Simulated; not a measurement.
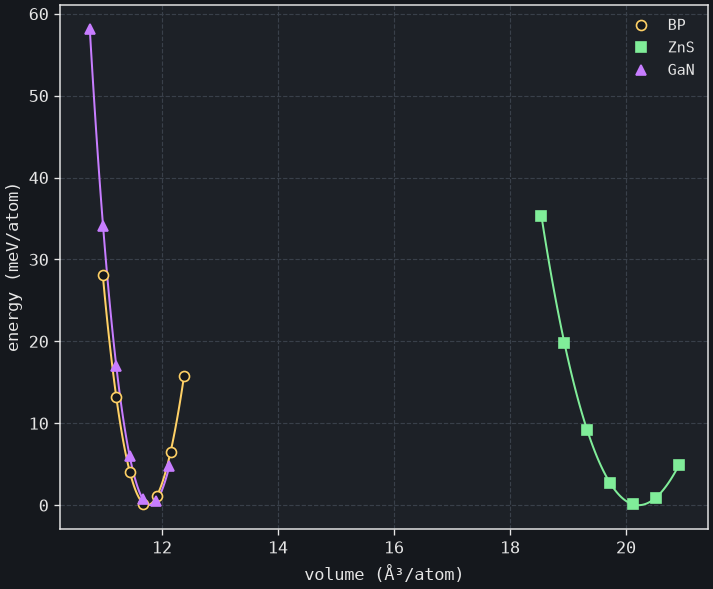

The picture above shows the energy against volume, with one curve for each compound, for BP, GaN and ZnS (all in space group F-43m (No. 216)).

Calculation: plane-wave DFT, no spin polarisation; energies at scaled volumes of the given cell, shape and fractions fixed, counted from the fit's minimum, third-order Birch-Murnaghan fit. Level: PBE.

```csv
setting,value
occupations,Fermi–Dirac
smearing width,0.05 eV
potentials,SPMS NC
```

Settings that differ: BP: density cutoff 3160 eV, wave cutoff 789 eV, k mesh 10×10×10; ZnS: density cutoff 3270 eV, wave cutoff 816 eV, k mesh 9×9×9; GaN: density cutoff 4140 eV, wave cutoff 1030 eV, k mesh 10×10×10.

Order the curves by fitted equilibrium volume, smallest first.

Answer. BP 11.749, GaN 11.798, ZnS 20.218 Å³/atom.

Order the curves by fitted bulk modulus, smallest first.

Answer. ZnS 69.7, BP 161.1, GaN 171.9 GPa.

Run times: 3 timed runs behind this (PBE equation of state; inputs of 2 atoms) needed 7.7 to 22 s of wall time each, on 2 threads of Arm Neoverse V1 or Arm Neoverse V2. The hosts were shared, so the times are rough. The program was a development build.
